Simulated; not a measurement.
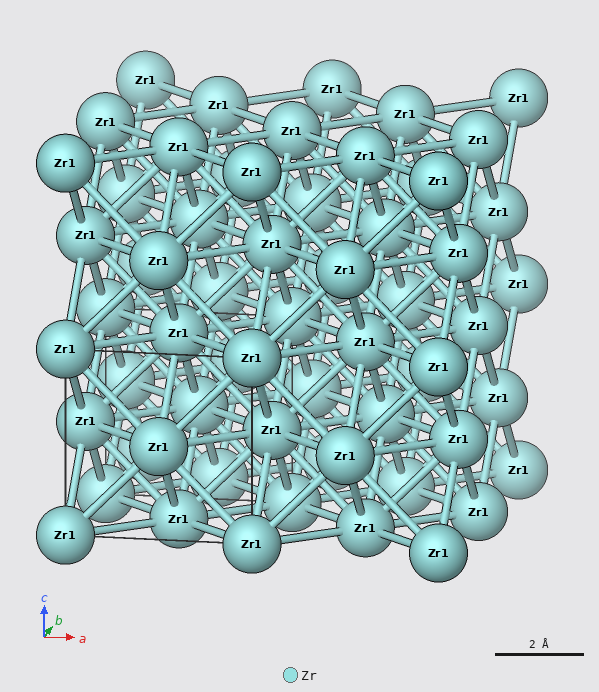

The starting point is a symmetric starting cell of Zr (made from another compound by putting Zr in place of Mo). The picture is a ball-and-stick view of the conventional cell (4 times the calculation's cell), repeated 2 × 2 × 2 with one cell outlined, seen slightly off an axis. Lengths and directions refer to the drawn axes.

These are results of DFT PBEsol, scalar-relativistic, plane waves, PAW, not measurements. Settings: plane-wave cutoff 420 eV; k-point mesh 16 × 16 × 16; occupations gaussian; smearing width 0.1 eV; no spin polarisation.

Now this is done to it. All lengths are scaled by +3.3 % (volume +10.1 %), the atoms keeping their fractional coordinates. No relaxation follows. The starting cell wasn't computed here and needn't be at equilibrium, so the pressure needn't be due to the change alone.

Input file:
```yaml
crystal:
  lattice:
    - [0.0, 2.2511451773, 2.2511451773]
    - [2.2511451773, 0.0, 2.2511451773]
    - [2.2511451773, 2.2511451773, 0.0]
  atoms:
    - { symbol: Zr, position: [0.0, 0.0, 0.0] }
basis:
  ecutwfc: 420
kpoints:
  mp_grid: { grid: [16, 16, 16] }
hamiltonian:
  xc: pbesol
scf:
  occupations: { method: gaussian, width: 0.1 }
output:
  forces: true
  stress: true
  eigenvalues: true
```

Command:
```bash
dft run input.yaml --threads 1 --pin off --max-ram 1331MiB --backend cpu --events-out ev --progress --plain --runs-dir out
```

Question: Predict the response.

Answer: Some distances before and after: Zr–Zr 3.083 → 3.184 Å. The space group stays Fm-3m (No. 225). The pressure is −2.4 GPa (not all of it need come from the change, since the unchanged cell can be under pressure at this level too). All forces vanish by symmetry.

The changed structure in the same view:

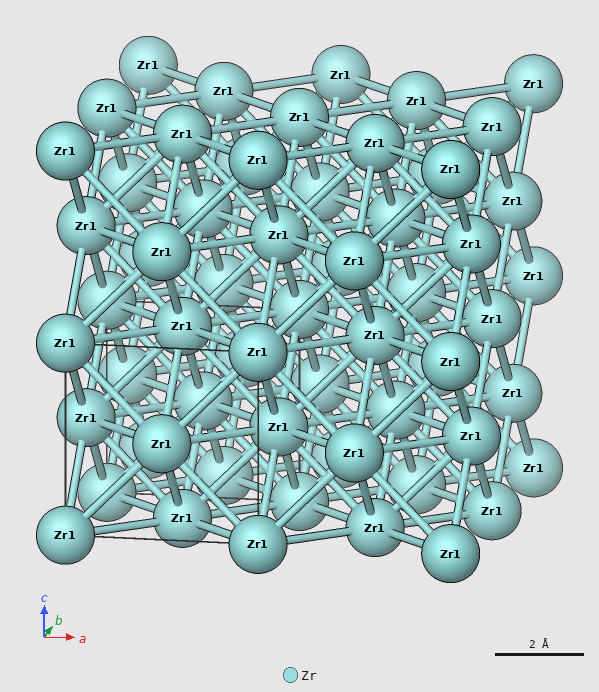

Run time: the PBEsol single point behind this needed 1.9 s on one thread (processor not recorded). The program was a development build.
